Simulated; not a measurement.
Take the following structure.

```cif
data_structure
_symmetry_space_group_name_H-M 'P 1'
_symmetry_Int_Tables_number 1
_cell_length_a 4.4832
_cell_length_b 4.4832
_cell_length_c 3.3845
_cell_angle_alpha 90.000
_cell_angle_beta 90.000
_cell_angle_gamma 90.000
_cell_volume 68.03
loop_
_atom_site_label
_atom_site_type_symbol
_atom_site_fract_x
_atom_site_fract_y
_atom_site_fract_z
_atom_site_occupancy
Sn1 Sn 0.50000 0.50000 0.50000 1
Sn2 Sn 0.00000 0.00000 0.00000 1
O1 O 0.30928 0.30928 0.00000 1
O2 O 0.80928 0.19072 0.50000 1
O3 O 0.19072 0.80928 0.50000 1
O4 O 0.69072 0.69072 0.00000 1
```

**What crystal do these data define?**

Its composition is SnO2. The lattice is primitive tetragonal and the space group P4_2/mnm (No. 136). The cell has 6 atoms, namely 2 Sn, 4 O. The polyhedra are SnO6 octahedra; they share corners and edges. About every Sn there are six O in a distorted octahedral arrangement at 1.96 to 2.08 Å. O is coordinated by three Sn in a distorted trigonal planar arrangement at 1.96 to 2.08 Å. The bonds build a three-dimensional framework.

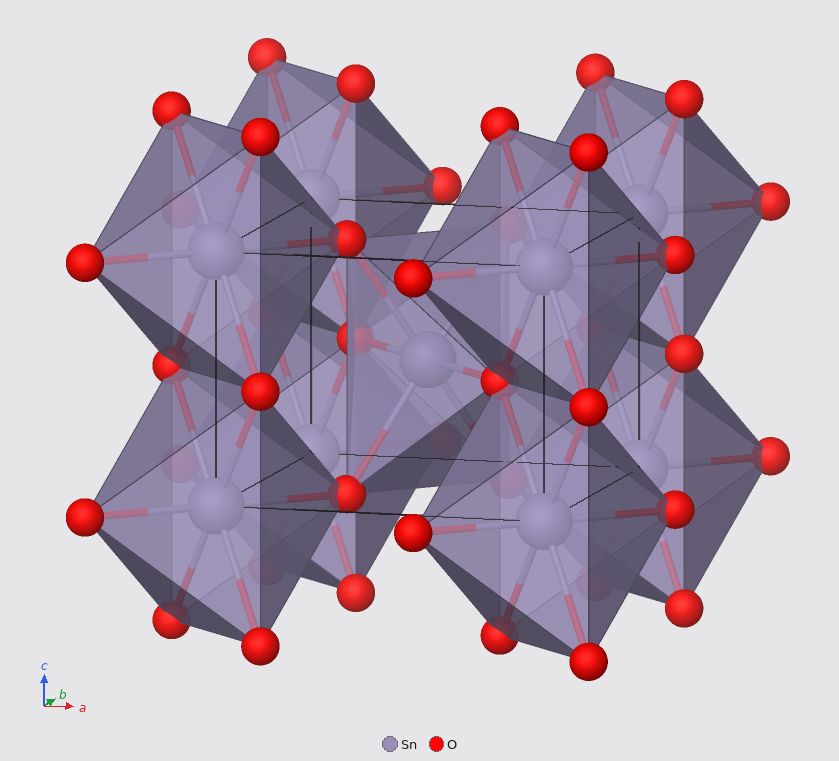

Crystal structure, polyhedral style, seen slightly off an axis. Thin lines show the conventional unit cell, with boundary atoms drawn in all their periodic places. A few atoms beyond the faces are included.

Its origin is a structure listed in the Materials Project. Later steps of the study changed the cell or its atoms. An electronic-structure calculation with the program was run on it.

At this level of theory the cell isn't at rest (compressed, at 13 GPa), so its distances can differ from those at equilibrium, the more so the softer the solid.

Time and hardware: the run behind this (6 atoms in its input) took 15 s (wall time) on one thread of Arm Neoverse V2, with a peak memory of 0.4 GiB. The command was `dft run input.yaml --threads 1 --pin off --max-ram 2560MiB --backend cpu --events-out ev --progress --plain --runs-dir out`. The host was shared, and the program was a development build.
